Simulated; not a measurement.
## AlNi: geometry relaxation (part 2 of 3)

Continued. System: AlNi (slab, 16 atoms in the cell). Method: DFT RPBE, scalar-relativistic, plane waves, PAW, no spin polarisation; cutoff 420 eV, 5×7×1 k-mesh, Gaussian smearing of 0.1 eV. The structure derives from an entry of the Crystallography Open Database. The input holds or restrains some coordinates.

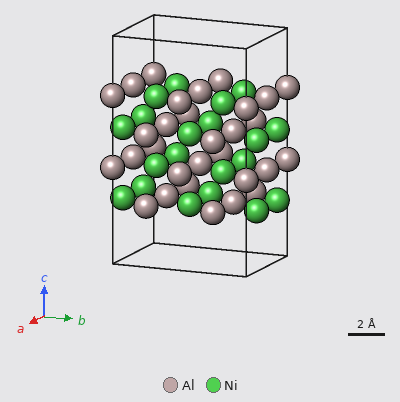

*The geometry at step 3 of the log (spheres-only view of the 1 × 2 repeat of the cell, with the vacuum cut short, seen slightly off an axis).*

Output, continued:
```
--- Per-component energies (eV) ---
  E_band       = -4677.746608
  E_kinetic    = 2458.007414
  E_local      = -212852.528428  (includes V_loc(G=0)·N_el)
  E_nonlocal   = 5185.103753
  E_hartree    = 102959.563217
  E_xc         = -995.458959
  E_vxc        = -1101.621645  (∫ρ·V_xc dr)
  E_paw        = -16871.454651  (= ΣΔE_a)
  E_vpaw       = -4285.853420  (= ΣTr[D̂ρ^β])
  E_aug_tail   = 0.004089  (compensation charges beyond the density's cutoff)
  E_efield     = 0.000033  (sawtooth field / dipole correction)
  E_vefield    = 0.022702  (∫n·V_field dr)
  E_ewald      = 69030.100503
  E_core_change = -0.492854  (= ΣΔE_core)
  E_smearing   = -0.064525  (= −TS)
  E_closure    = 0.000000  (closes the sum)
  Σ components = -51087.220408   (vs F -51087.220408, Δ=0.00e0)
--- Forces (eV/Å), atoms counted from 1 ---
  atom   1  Al    -0.00000000     0.00000000    -0.41035663
  atom   2  Al    -0.00000000     0.00000000    -0.41035663
  atom   3  Ni     0.00000000     0.00000000     0.56796008
  atom   4  Ni     0.00000000     0.00000000     0.56796008
  atom   5  Al    -0.00000000    -0.00000000    -0.47362604
  atom   6  Al    -0.00000000    -0.00000000    -0.47362604
  atom   7  Ni     0.00000000     0.00000000     0.31164803
  atom   8  Ni     0.00000000     0.00000000     0.31164803
  atom   9  Al     0.00000000    -0.00000000     0.01817898
  atom  10  Al     0.00000000    -0.00000000     0.01817898
  atom  11  Ni     0.00000000     0.00000000     0.00409280
  atom  12  Ni     0.00000000     0.00000000     0.00409280
  atom  13  Al    -0.00000000     0.00000000    -0.01062992
  atom  14  Al    -0.00000000     0.00000000    -0.01062992
  atom  15  Ni    -0.00000000     0.00000000    -0.00721887
  atom  16  Ni    -0.00000000     0.00000000    -0.00721887
  max |Σ_I F_I| component: 9.69e-5 eV/Å
--- Band table (eV; the first three rows and the last of 12) ---
  k-point 0: bands = ["-101.5595", "-101.5584", "-101.5423", "-101.5412", "-101.2449", "-101.2438", "-101.1585", "-101.1574", "-61.9125", "-61.9075", "-61.9059", "-61.8934", "-61.8882", "-61.8866", "-61.8830", "-61.8723", "-61.8707", "-61.8639", "-61.8597", "-61.8582", "-61.6809", "-61.6794", "-61.6042", "-61.6027", "-61.5590", "-61.5402", "-61.4979", "-61.4964", "-61.4838", "-61.4651", "-61.3922", "-61.3907", "-8.5643", "-7.1561", "-5.2489", "-4.5899", "-4.3125", "-3.6152", "-3.5126", "-3.0228", "-2.6078", "-1.8768", "-1.8662", "-1.7972", "-1.6295", "-1.3625", "-1.2352", "-1.2186", "-1.0237", "-0.9928", "-0.9323", "-0.6911", "-0.6433", "-0.5926", "-0.4030", "-0.2788", "-0.1943", "-0.1789", "-0.1197", "-0.0995", "-0.0711", "-0.0460", "0.0558", "0.1548", "0.1758", "0.1934", "0.2661", "0.3448", "0.4119", "0.4627", "0.4748", "0.5319", "0.6127", "0.6336", "0.6704", "0.6764", "0.7537", "0.8544", "0.8669", "0.9263", "1.0554", "1.2828", "1.5435", "1.8341", "2.0590", "2.6820", "3.4115", "3.7821", "3.8468", "4.4522", "4.5494", "4.8829", "5.0673", "5.4928", "5.5249", "5.7162", "5.8281", "5.9307", "6.2514", "6.3897", "6.6675"]
  k-point 1: bands = ["-101.5595", "-101.5584", "-101.5423", "-101.5412", "-101.2449", "-101.2438", "-101.1585", "-101.1574", "-61.9125", "-61.9075", "-61.9058", "-61.8934", "-61.8888", "-61.8872", "-61.8830", "-61.8715", "-61.8699", "-61.8639", "-61.8600", "-61.8585", "-61.6810", "-61.6794", "-61.6042", "-61.6027", "-61.5590", "-61.5402", "-61.4979", "-61.4964", "-61.4838", "-61.4652", "-61.3922", "-61.3906", "-8.3827", "-6.9787", "-5.0824", "-4.4817", "-4.1334", "-3.5699", "-3.5418", "-2.8520", "-2.5828", "-2.3484", "-2.0310", "-1.9675", "-1.8021", "-1.6503", "-1.3082", "-1.2822", "-1.0572", "-0.8208", "-0.7320", "-0.6523", "-0.6222", "-0.5098", "-0.3124", "-0.3037", "-0.1926", "-0.1871", "-0.1530", "-0.0945", "-0.0763", "-0.0724", "0.0698", "0.0708", "0.1506", "0.1959", "0.2004", "0.2988", "0.3834", "0.4160", "0.4724", "0.5112", "0.5207", "0.6020", "0.6356", "0.7622", "0.7984", "0.8436", "0.9250", "0.9983", "1.0293", "1.2811", "1.5112", "1.5643", "1.7677", "2.4767", "2.6955", "2.9860", "4.1023", "4.5832", "4.7088", "4.8353", "4.9341", "5.2082", "5.2462", "5.2700", "5.8129", "6.0016", "6.1476", "6.6063", "6.7134"]
  k-point 2: bands = ["-101.5595", "-101.5584", "-101.5423", "-101.5412", "-101.2449", "-101.2438", "-101.1585", "-101.1574", "-61.9125", "-61.9073", "-61.9056", "-61.8934", "-61.8901", "-61.8885", "-61.8830", "-61.8699", "-61.8683", "-61.8640", "-61.8608", "-61.8592", "-61.6810", "-61.6795", "-61.6043", "-61.6027", "-61.5589", "-61.5402", "-61.4979", "-61.4963", "-61.4837", "-61.4652", "-61.3922", "-61.3906", "-7.8436", "-6.4539", "-4.6070", "-4.4640", "-4.1718", "-3.6111", "-3.3569", "-3.1253", "-2.5681", "-2.5344", "-2.4340", "-2.3620", "-1.7798", "-1.6812", "-1.3005", "-1.2404", "-1.0517", "-0.7414", "-0.6789", "-0.6402", "-0.5675", "-0.5499", "-0.4504", "-0.3640", "-0.2424", "-0.1896", "-0.1440", "-0.1324", "-0.1264", "-0.0790", "-0.0553", "0.1230", "0.1422", "0.1765", "0.1925", "0.1957", "0.2665", "0.2949", "0.3261", "0.4262", "0.4552", "0.5399", "0.6598", "0.7821", "0.8262", "0.8850", "0.8919", "0.9571", "1.1012", "1.2281", "1.3747", "1.4498", "1.7550", "1.8029", "1.8527", "1.8783", "3.3579", "3.8161", "4.1547", "4.2866", "4.4062", "5.1763", "5.2625", "5.5468", "5.6432", "5.9816", "6.0694", "6.4939", "7.1564"]
  k-point 11: bands = ["-101.5591", "-101.5587", "-101.5419", "-101.5416", "-101.2445", "-101.2442", "-101.1581", "-101.1577", "-61.9065", "-61.9060", "-61.9058", "-61.9000", "-61.8905", "-61.8900", "-61.8764", "-61.8705", "-61.8679", "-61.8674", "-61.8610", "-61.8605", "-61.6805", "-61.6800", "-61.6038", "-61.6033", "-61.5525", "-61.5467", "-61.4973", "-61.4968", "-61.4773", "-61.4716", "-61.3916", "-61.3912", "-6.3111", "-5.5265", "-5.2023", "-4.9918", "-4.5254", "-4.2648", "-4.0336", "-3.4997", "-3.0878", "-2.3940", "-2.3565", "-1.9030", "-1.3867", "-1.2192", "-1.1214", "-0.9769", "-0.8354", "-0.7346", "-0.7316", "-0.6290", "-0.5378", "-0.5024", "-0.4286", "-0.4128", "-0.3202", "-0.2808", "-0.2754", "-0.2520", "-0.1903", "-0.1525", "-0.1261", "-0.0765", "-0.0738", "0.0184", "0.0303", "0.0562", "0.0814", "0.1134", "0.2076", "0.2100", "0.2411", "0.3244", "0.3274", "0.3630", "0.3726", "0.4211", "0.4595", "0.4958", "1.1222", "1.1669", "1.3577", "1.4842", "2.0485", "2.3173", "2.6985", "2.7279", "3.5605", "4.0893", "4.5867", "4.6496", "4.6813", "5.0144", "5.5494", "5.6010", "5.7571", "6.2586", "6.3460", "6.6943", "7.1426"]
--- Relaxed structure (4 steps of the walk, 4 accepted, 0 SCFs on fresh bases) ---
  F+E_penalty+E_count = -51087.22040768 eV   max|allowed force component| = 1.818e-2 eV/Å
  atoms:
    - { symbol: Al, position: [0.0, 0.49999999999999994, 0.3665914941999999] }
    - { symbol: Al, position: [0.49999999999999994, 0.49999999999999994, 0.3665914941999999] }
    - { symbol: Ni, position: [0.24999999999999997, 0.0, 0.3665914941999999] }
    - { symbol: Ni, position: [0.7499999999999999, 0.0, 0.3665914941999999] }
    - { symbol: Al, position: [0.0, 0.0, 0.4555304981] }
    - { symbol: Al, position: [0.49999999999999994, 0.0, 0.4555304981] }
    - { symbol: Ni, position: [0.24999999999999997, 0.49999999999999994, 0.4555304981] }
    - { symbol: Ni, position: [0.7499999999999999, 0.49999999999999994, 0.4555304981] }
    - { symbol: Al, position: [9.26090995206412e-20, 0.49999999999999994, 0.5446093927879453] }
    - { symbol: Al, position: [0.49999999999999994, 0.49999999999999994, 0.5446093927879453] }
    - { symbol: Ni, position: [0.24999999999999997, 4.104159593960542e-37, 0.5427521962485924] }
    - { symbol: Ni, position: [0.7499999999999999, 4.104159593960542e-37, 0.5427521962485924] }
    - { symbol: Al, position: [1.6451882375471932e-18, 0.0, 0.6358936486701837] }
    - { symbol: Al, position: [0.49999999999999994, -7.296283722596518e-37, 0.6358936486701837] }
    - { symbol: Ni, position: [0.24999999999999997, 0.49999999999999994, 0.6288644285285905] }
    - { symbol: Ni, position: [0.7499999999999999, 0.49999999999999994, 0.6288644285285905] }
```

Trajectory as extended XYZ (Å, eV, eV/Å), 4 frames, from step=1 to step=4:
```
16
Lattice="5.8328 0.0000 0.0000 0.0000 4.1244 0.0000 0.0000 0.0000 23.1866" Properties=species:S:1:pos:R:3:forces:R:3 step=1 energy=-51087.12047
Al    0.0000    2.0622    8.5000    0.0000   0.0000  -0.4110
Al    2.9164    2.0622    8.5000    0.0000   0.0000  -0.4110
Ni    1.4582    0.0000    8.5000    0.0000   0.0000   0.5623
Ni    4.3746    0.0000    8.5000    0.0000   0.0000   0.5623
Al    0.0000    0.0000   10.5622    0.0000   0.0000  -0.3679
Al    2.9164    0.0000   10.5622    0.0000   0.0000  -0.3679
Ni    1.4582    2.0622   10.5622    0.0000   0.0000   0.3266
Ni    4.3746    2.0622   10.5622    0.0000   0.0000   0.3266
Al    0.0000    2.0622   12.6244    0.0000   0.0000   0.3679
Al    2.9164    2.0622   12.6244    0.0000   0.0000   0.3679
Ni    1.4582    0.0000   12.6244    0.0000   0.0000  -0.3267
Ni    4.3746    0.0000   12.6244    0.0000   0.0000  -0.3267
Al    0.0000    0.0000   14.6866    0.0000   0.0000   0.4110
Al    2.9164    0.0000   14.6866    0.0000   0.0000   0.4110
Ni    1.4582    2.0622   14.6866    0.0000   0.0000  -0.5621
Ni    4.3746    2.0622   14.6866    0.0000   0.0000  -0.5621
16
Lattice="5.8328 0.0000 0.0000 0.0000 4.1244 0.0000 0.0000 0.0000 23.1866" Properties=species:S:1:pos:R:3:forces:R:3 step=2 energy=-51087.18714
Al    0.0000    2.0622    8.5000    0.0000   0.0000  -0.4101
Al    2.9164    2.0622    8.5000    0.0000   0.0000  -0.4101
Ni    1.4582    0.0000    8.5000    0.0000   0.0000   0.5639
Ni    4.3746    0.0000    8.5000    0.0000   0.0000   0.5639
Al    0.0000    0.0000   10.5622    0.0000   0.0000  -0.4004
Al    2.9164    0.0000   10.5622    0.0000   0.0000  -0.4004
Ni    1.4582    2.0622   10.5622    0.0000   0.0000   0.3173
Ni    4.3746    2.0622   10.5622    0.0000   0.0000   0.3173
Al    0.0000    2.0622   12.6228    0.0000   0.0000   0.2295
Al    2.9164    2.0622   12.6228    0.0000   0.0000   0.2295
Ni    1.4582    0.0000   12.6128    0.0000   0.0000  -0.2185
Ni    4.3746    0.0000   12.6128    0.0000   0.0000  -0.2185
Al    0.0000    0.0000   14.7080    0.0000   0.0000   0.2417
Al    2.9164    0.0000   14.7080    0.0000   0.0000   0.2417
Ni    1.4582    2.0622   14.6336    0.0000   0.0000  -0.3237
Ni    4.3746    2.0622   14.6336    0.0000   0.0000  -0.3237
16
Lattice="5.8328 0.0000 0.0000 0.0000 4.1244 0.0000 0.0000 0.0000 23.1866" Properties=species:S:1:pos:R:3:forces:R:3 step=3 energy=-51087.21980
Al    0.0000    2.0622    8.5000    0.0000   0.0000  -0.4112
Al    2.9164    2.0622    8.5000    0.0000   0.0000  -0.4112
Ni    1.4582    0.0000    8.5000    0.0000   0.0000   0.5683
Ni    4.3746    0.0000    8.5000    0.0000   0.0000   0.5683
Al    0.0000    0.0000   10.5622    0.0000   0.0000  -0.4713
Al    2.9164    0.0000   10.5622    0.0000   0.0000  -0.4713
Ni    1.4582    2.0622   10.5622    0.0000   0.0000   0.3060
Ni    4.3746    2.0622   10.5622    0.0000   0.0000   0.3060
Al    0.0000    2.0622   12.6248    0.0000   0.0000  -0.0159
Al    2.9164    2.0622   12.6248    0.0000   0.0000  -0.0159
Ni    1.4582    0.0000   12.5877    0.0000   0.0000  -0.0298
Ni    4.3746    0.0000   12.5877    0.0000   0.0000  -0.0298
Al    0.0000    0.0000   14.7390    0.0000   0.0000   0.0017
Al    2.9164    0.0000   14.7390    0.0000   0.0000   0.0017
Ni    1.4582    2.0622   14.5685    0.0000   0.0000   0.0522
Ni    4.3746    2.0622   14.5685    0.0000   0.0000   0.0522
16
Lattice="5.8328 0.0000 0.0000 0.0000 4.1244 0.0000 0.0000 0.0000 23.1866" Properties=species:S:1:pos:R:3:forces:R:3 step=4 energy=-51087.22041
Al    0.0000    2.0622    8.5000    0.0000   0.0000  -0.4104
Al    2.9164    2.0622    8.5000    0.0000   0.0000  -0.4104
Ni    1.4582    0.0000    8.5000    0.0000   0.0000   0.5680
Ni    4.3746    0.0000    8.5000    0.0000   0.0000   0.5680
Al    0.0000    0.0000   10.5622    0.0000   0.0000  -0.4736
Al    2.9164    0.0000   10.5622    0.0000   0.0000  -0.4736
Ni    1.4582    2.0622   10.5622    0.0000   0.0000   0.3116
Ni    4.3746    2.0622   10.5622    0.0000   0.0000   0.3116
Al    0.0000    2.0622   12.6276    0.0000   0.0000   0.0182
Al    2.9164    2.0622   12.6276    0.0000   0.0000   0.0182
Ni    1.4582    0.0000   12.5846    0.0000   0.0000   0.0041
Ni    4.3746    0.0000   12.5846    0.0000   0.0000   0.0041
Al    0.0000    0.0000   14.7442    0.0000   0.0000  -0.0106
Al    2.9164    0.0000   14.7442    0.0000   0.0000  -0.0106
Ni    1.4582    2.0622   14.5812    0.0000   0.0000  -0.0072
Ni    4.3746    2.0622   14.5812    0.0000   0.0000  -0.0072
```

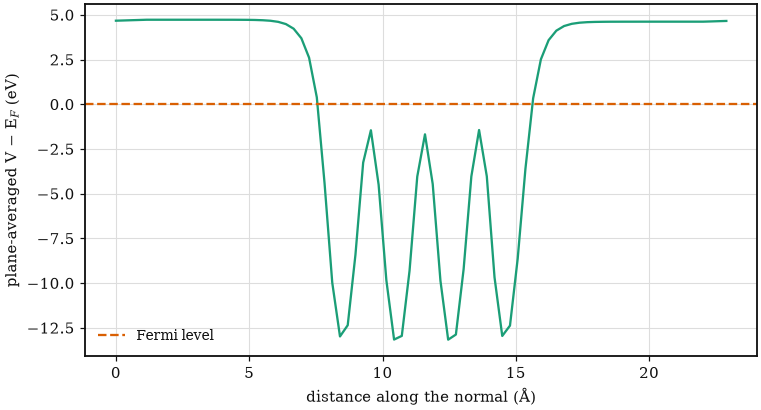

*Plane average of the electrostatic potential energy of an electron across the cell, from the Fermi level.*

The vacuum level lies 4.62 eV above the Fermi level on the upper side and 4.72 eV on the lower.

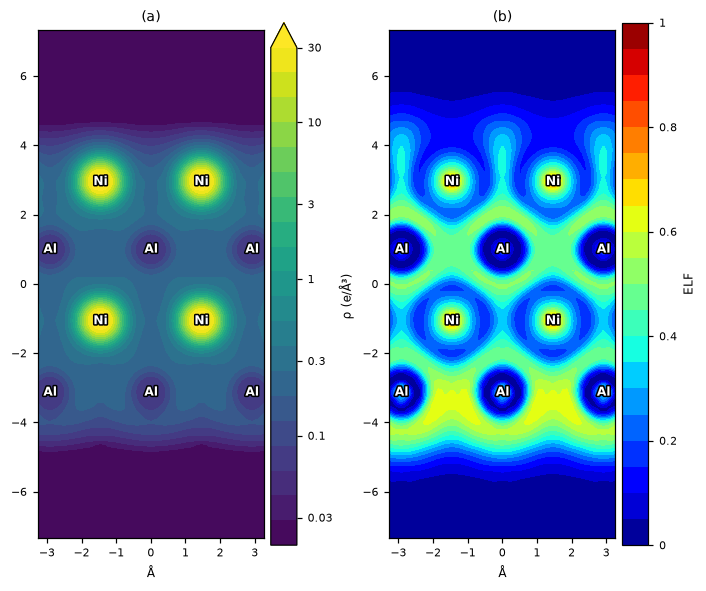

*(a) valence electron density; (b) ELF on the (010) plane of the calculation cell, a cut from vacuum to vacuum.*

Ni–Ni (2.92 Å): ρ is about 0.2 e/Å³ halfway; the ELF is about 0.30 at the midpoint (no localised pair between them). The density dies away to nearly zero in the vacuum. The strong features right at Ni lie inside the PAW spheres (semicore, d or f shells) and say nothing about bonding. The plotted fields are those of the smooth pseudo-waves, so they aren't physical inside the PAW spheres.

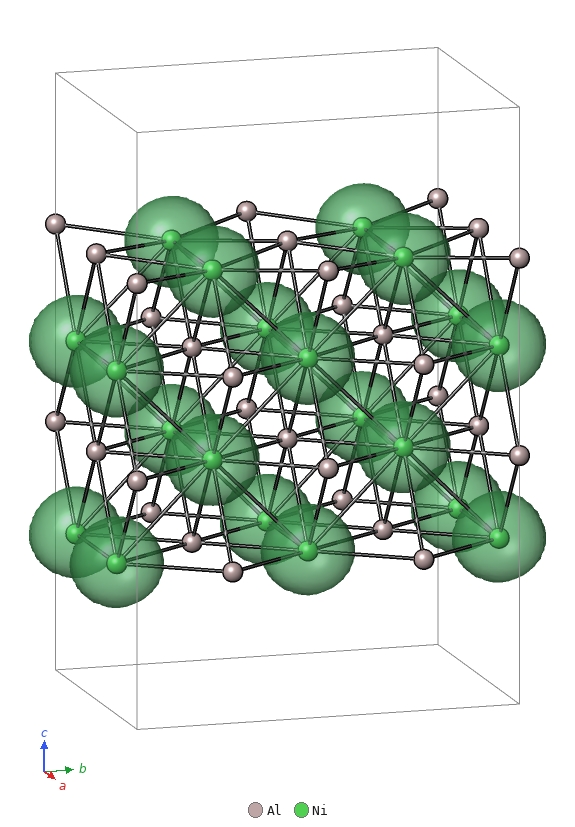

*Isosurface of the valence charge density (pseudo) at 0.5 e/Å³ (green), seen slightly off an axis. Sticks mark near contacts.*

At this value the density breaks into separate islands; it holds about 75 % of the electrons treated as valence (semicore included). It is pinched off along the Al–Ni (2.44 Å), Ni–Ni (2.87 Å), Al–Ni (2.49 Å) and Al–Ni (2.61 Å) contacts. On the grid the lowest density along these lines, outside the cores, is 0.26 e/Å³ (Al–Ni, 2.44 Å), 0.23 e/Å³ (Ni–Ni, 2.87 Å), 0.25 e/Å³ (Al–Ni, 2.49 Å) and 0.21 e/Å³ (Al–Ni, 2.61 Å).

This output came from the following input.

Input file:
```yaml
crystal:
  lattice:
    - [5.8327558228, 0.0, 0.0]
    - [0.0, 4.1243811953, 0.0]
    - [0.0, 0.0, 23.186571793]
  atoms:
    - { symbol: Al, position: [0.0, 0.5, 0.3665914942] }
    - { symbol: Al, position: [0.5, 0.5, 0.3665914942] }
    - { symbol: Ni, position: [0.25, 0.0, 0.3665914942] }
    - { symbol: Ni, position: [0.75, 0.0, 0.3665914942] }
    - { symbol: Al, position: [0.0, 0.0, 0.4555304981] }
    - { symbol: Al, position: [0.5, 0.0, 0.4555304981] }
    - { symbol: Ni, position: [0.25, 0.5, 0.4555304981] }
    - { symbol: Ni, position: [0.75, 0.5, 0.4555304981] }
    - { symbol: Al, position: [0.0, 0.5, 0.5444695019] }
    - { symbol: Al, position: [0.5, 0.5, 0.5444695019] }
    - { symbol: Ni, position: [0.25, 0.0, 0.5444695019] }
    - { symbol: Ni, position: [0.75, 0.0, 0.5444695019] }
    - { symbol: Al, position: [0.0, 0.0, 0.6334085058] }
    - { symbol: Al, position: [0.5, 0.0, 0.6334085058] }
    - { symbol: Ni, position: [0.25, 0.5, 0.6334085058] }
    - { symbol: Ni, position: [0.75, 0.5, 0.6334085058] }
basis:
  ecutwfc: 420
kpoints:
  mp_grid: { grid: [5, 7, 1] }
hamiltonian:
  xc: rpbe
scf:
  occupations: { method: gaussian, width: 0.1 }
output:
  forces: true
  eigenvalues: true
  write_density: true
  write_potential: true
  elf: true
  volumetric_format: npy
relax:
  adjacent_minimum: "off"
  f_tol: 0.03
  max_steps: 70
  constraints: [{ sites: [0, 1, 2, 3, 4, 5, 6, 7] }]
efield:
  axis: 3
  dipole_correction: true
```

Launch command:
```bash
dft run input.yaml --threads 2 --pin off --max-ram 5120MiB --backend cpu --events-out ev --progress --plain --runs-dir out
```

Time and hardware: the RPBE relaxation behind this (16 atoms in its input) took 4.3 min (wall time) on 2 threads of Arm Neoverse V1, with a peak memory of 1.2 GiB. The host was shared, and the program was a development build.
